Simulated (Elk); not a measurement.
## ZnSe: 7 runs along one coordinate

System: ZnSe (F-43m, 2 atoms in the cell).
Method: Kohn-Sham DFT of a periodic cell, RPBE, APW+lo converged, no spin polarisation (Elk 11.2.3 (patched build)).

The 7 runs differ only in the geometry, by an even scaling of the cell at fixed fractional positions. The structure derives from an entry of the Crystallography Open Database.

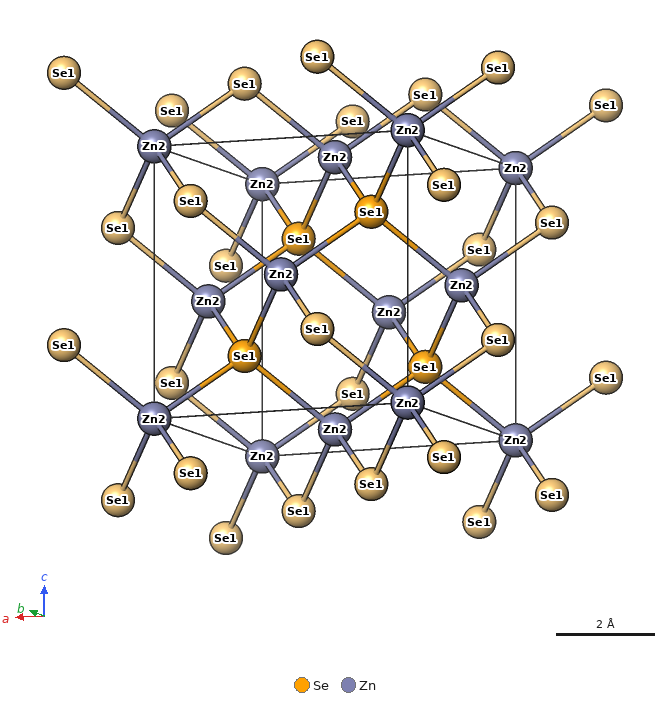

Figure 1. The structure of run 4 (ball-and-stick view of the cell 4 times as large as that of the calculation, set on its symmetry axes, seen at an oblique angle; neighbours outside the cell are drawn fainter; atoms are numbered from 1 in the order of the input). An atom can appear more than once, as a periodic image.

### Input of run 4
```python
from ase import Atoms
from dftd3.ase import DFTD3
from dftd4.ase import DFTD4
from ase.calculators.elk import ELK, ElkProfile

atoms = Atoms(['Se', 'Zn'],
              cell=[[0.0000000000, 2.8338000000, 2.8338000000],
                    [2.8338000000, 0.0000000000, 2.8338000000],
                    [2.8338000000, 2.8338000000, 0.0000000000]],
              scaled_positions=[[0.7500000000, 0.7500000000, 0.7500000000],
                                [0.0000000000, 0.0000000000, 0.0000000000]],
              pbc=True)
params = {
    'tasks': [[0]],
    'xctype': [100, 117, 130],
    'ngridk': [8, 8, 8],
    'rgkmax': 10.0,
    'gmaxvr': 20.0,
    'lmaxapw': 10,
    'lmaxo': 8,
    'nrmtscf': 1.5,
    'nxlo': 2,
    'lorbcnd': True,
    'nempty': 8,
    'epspot': 1e-06,
    'epsengy': 1e-05,
    'maxscl': 120,
    'stype': 3,
    'swidth': 0.001837466,
    'tforce': True,
}
atoms.calc = ELK(profile=ElkProfile(command="elk", sppath="./"), directory=".", **params)
print("forces (eV/A)")
print(atoms.get_forces().round(5))
print("energy (eV)", atoms.get_potential_energy())
for name, calc in [('D3', DFTD3(method='rpbe', damping='d3zero')), ('D3(BJ)', DFTD3(method='rpbe', damping='d3bj')), ('D4', DFTD4(method='rpbe'))]:
    copy = atoms.copy()
    copy.calc = calc
    print("dispersion", name, "energy (eV)", copy.get_potential_energy())
print("Fermi level (eV)", atoms.calc.get_fermi_level())
```

Command:
```bash
OMP_NUM_THREADS=2 python run.py
```

Lattice vectors (Å) and fractional positions of run 4:
```
   0.000000    2.833800    2.833800
   2.833800    0.000000    2.833800
   2.833800    2.833800    0.000000
Se  0.750000  0.750000  0.750000
Zn  0.000000  0.000000  0.000000
```

Run 5 has the same physical settings and fractional positions; its lattice vectors (Å) are:
```
   0.000000    2.852567    2.852567
   2.852567    0.000000    2.852567
   2.852567    2.852567    0.000000
```

### Results, with one run withheld

| run | volume per atom (Å³) | free energy per atom, from the lowest run given (meV) | gap on the mesh (eV) |
| --- | --- | --- | --- |
| 1 | 21.391 | 78.16 | 1.71 |
| 2 | 21.846 | 54.52 | 1.62 |
| 3 | 22.301 | 35.67 | 1.53 |
| 4 | 22.757 | 21.22 | 1.45 |
| 5 | 23.212 | ? | ? |
| 6 | 23.667 | 3.77 | 1.30 |
| 7 | 24.122 | 0.00 | 1.23 |

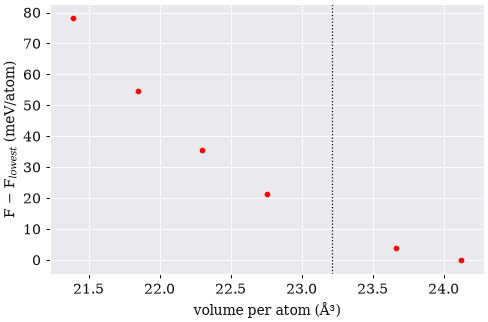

Figure 2. Free energy per atom of the runs given; the dotted line marks run 5.

Estimate the energy of run 5 from the others.

A cubic polynomial in V^(−2/3) (the Birch–Murnaghan form), fitted to the 6 runs given, misses them by at most 0.02 meV per atom. With x = V^(−2/3) − 0.12493 Å⁻², it reads F = 24.348 + 7987.4 x + 6.3979e+05 x² + 1.3262e+06 x³ (meV per atom). At run 5 it gives 10.72 meV per atom, and the run itself gives 10.74. The fit has no minimum inside this range. The gap on the mesh goes, without turning, from 1.71 eV in run 1 to 1.23 eV in run 7; run 5 has 1.38 eV. These are gaps of this functional on this mesh, which can miss the band edges; they aren't the measured gap.

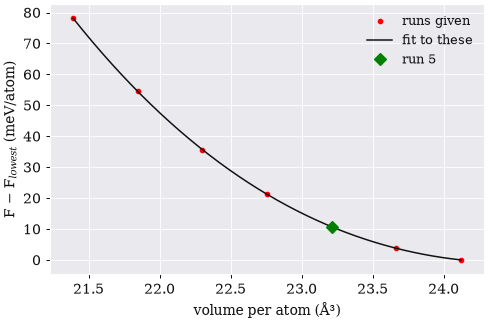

Figure 3. The fit and the withheld run.

### End of the output (run 5)
```
[...]
 interstitial                :    3.693754974
 muffin-tins (core leakage)
  species : 1 (Se)
   atom 1                    :    31.85805832     (  0.2610398650E-03)
  species : 2 (Zn)
   atom 1                    :    28.44818670     (  0.3118325640E-03)
 total in muffin-tins        :    60.30624503
 total calculated charge     :    63.99946140
 total charge                :    64.00000000
 error                       :   0.5385973095E-03

┌──────────────────────────────┐
│ Self-consistent loop stopped │
└──────────────────────────────┘

Warning : core states of species 1 leak from the muffin-tin :   0.2610398650E-03

Warning : core states of species 2 leak from the muffin-tin :   0.3118325640E-03

Wrote STATE.OUT

Warning : forces can be off the total's slope at a low rgkmax or by a GGA

Forces :
 species :    1 (Se)
  atom :    1
   Hellmann-Feynman          :    -0.00000000    0.00000000    0.00000000
   IBS                       :     0.00000000   -0.00000000   -0.00000000
   total force               :    -0.00000000    0.00000000   -0.00000000
   total magnitude           :     0.00000000
 species :    2 (Zn)
  atom :    1
   Hellmann-Feynman          :    -0.00000000   -0.00000000   -0.00000000
   IBS                       :     0.00000000    0.00000000    0.00000000
   total force               :     0.00000000   -0.00000000    0.00000000
   total magnitude           :     0.00000000
```

Warnings of the run: core states of species 1 leak from the muffin-tin; core states of species 2 leak from the muffin-tin; forces can be off the total's slope: 2 to 8 per cent in diamond at rgkmax 7 and under, 4e-4 Ha/bohr in iron by PBE: check them with a larger rgkmax.

Cost: 7 timed runs behind this (RPBE equation of state; inputs of 2 atoms) needed 2.7 to 3.2 min of wall time each (median 2.9 min), on 2 threads of Arm Neoverse V1. The hosts were shared with other jobs.
